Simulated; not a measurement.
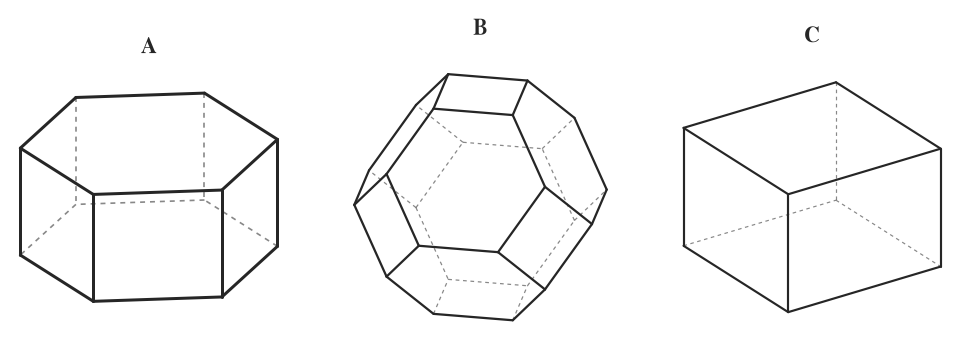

First Brillouin zones computed for the structures below (computed or model cells, partly hypothetical), each scaled to its frame and seen from the same direction (third Cartesian axis up).

Match each zone to its crystal.
1. AlGaP2, P-4m2 (No. 115), a = 3.90 Å, b = 3.90 Å, c = 5.50 Å, α = 90.00°, β = 90.00°, γ = 90.00°
2. Pb, Fm-3m (No. 225), a = 5.04 Å, b = 5.04 Å, c = 5.04 Å, α = 90.00°, β = 90.00°, γ = 90.00°
3. GaN, P6_3mc, No. 186, a = 3.22 Å, b = 3.22 Å, c = 5.24 Å, α = 90.00°, β = 90.00°, γ = 120.00°

Answer. A is 3 (primitive hexagonal, a hexagonal prism); B is 2 (face-centred cubic, a truncated octahedron); C is 1 (primitive tetragonal, a parallelepiped).

Time and hardware: 3 timed runs behind this needed 10 to 63 s of wall time each, on one thread of various AMD EPYC, Arm Neoverse and Intel Xeon processors. The hosts were shared, so the times are rough. The program was a development build.
